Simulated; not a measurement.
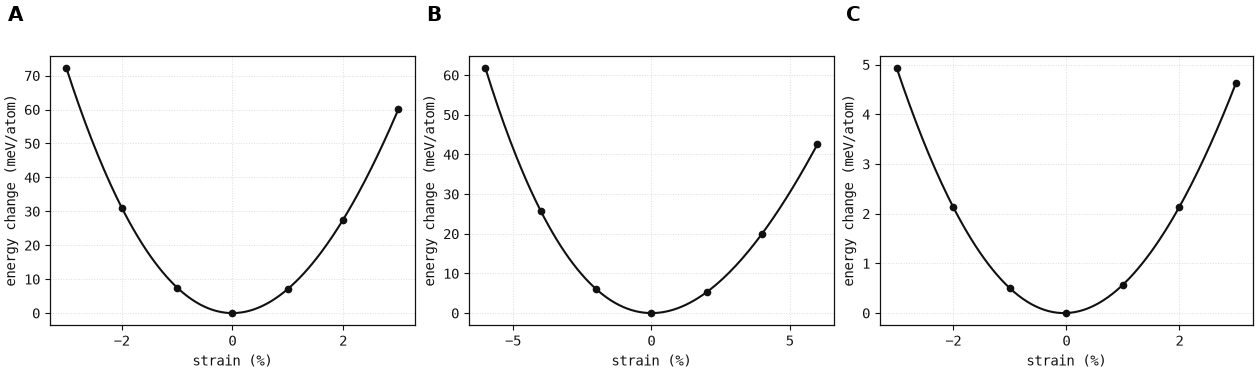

Each panel shows the energy change against strain for one of these solids: Sb₂Ru, Pnnm (No. 58), 21.0 Å³/atom, strain kind clamped c; SrTl, Pm-3m (No. 221), 32.5 Å³/atom, strain kind clamped c; TiFe, Pm-3m (No. 221), 12.4 Å³/atom, strain kind isotropic.

How it was computed, with an electronic-structure code: energy, stress and cell of a relaxed crystal along a series of strains, atoms and what the cell freedom names relaxed within the symmetry; stress is positive in compression; plane waves with PAW datasets, Γ-centred k mesh; energies extrapolated to zero smearing. Level: PBEsol, no spin polarisation.

**Which panel belongs to which solid?**

A is TiFe (energy change from 0.00 meV/atom to 72.22 meV/atom); B is Sb₂Ru (energy change from 0.00 meV/atom to 61.77 meV/atom); C is SrTl (energy change from 0.00 meV/atom to 4.93 meV/atom).

For Sb₂Ru, limits of the calculation: a crossing between the sampled k points may be missed; the gap is small or closes, and spin-orbit coupling could change it.

For TiFe, limits of the calculation: no spin polarisation, a magnetic state may lie lower.

Wall times: PBEsol single point (15 runs, 2 to 6 atoms), 4.9 to 43 s each; PBEsol relaxation (6 runs, 6 atoms), 2.3 to 2.6 min each. They ran on one thread of Arm Neoverse V1 or Arm Neoverse V2. The times give a sense of scale, and aren't a controlled comparison. The hosts were shared, so the times are rough. The program was a development build.
